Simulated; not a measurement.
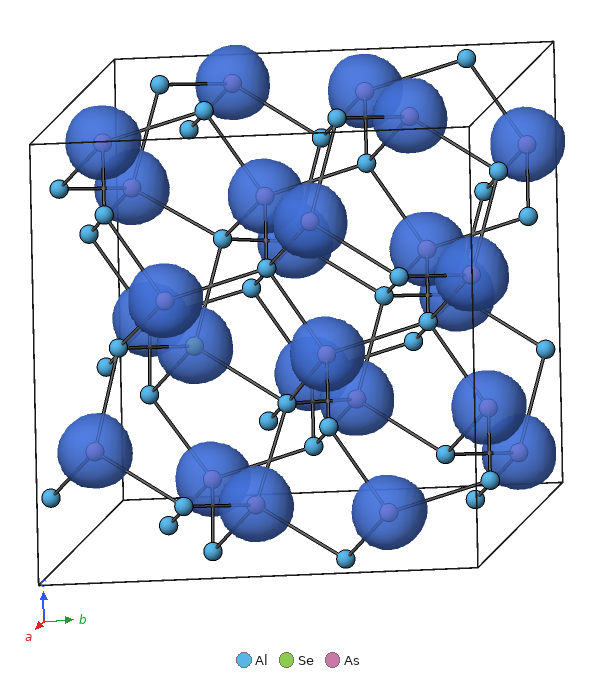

Al24As23Se (cell with a defect). Isosurface of the valence charge density (pseudo) at 0.8 e/Å³ (blue), seen slightly off an axis. Sticks mark near contacts.

The program warned that a starting moment wasn't kept; spin-polarised, but the moments vanished.

Theory: DFT PBE, scalar-relativistic, plane waves, PAW.

In a PAW calculation such maps are meaningful between the atoms, not at the nuclei.

How is the density connected at this value?

Answer. At this value the density breaks into separate islands; it holds about 60 % of the electrons treated as valence. It bridges none of the near contacts. It is pinched off along the sampled Al–As (2.46 Å), Al–Se (2.57 Å) and Al–As (2.50 Å) contacts. On the grid the lowest density along these lines, outside the cores, is 0.37 e/Å³ (Al–As, 2.46 Å), 0.26 e/Å³ (Al–Se, 2.57 Å) and 0.33 e/Å³ (Al–As, 2.50 Å).

Run time: a run of the PBE relaxation behind this (48 atoms in its input) took 4.4 min of wall time on 4 threads of Arm Neoverse V1, with a peak memory of 5.7 GiB. The host was shared, and the program was a development build.
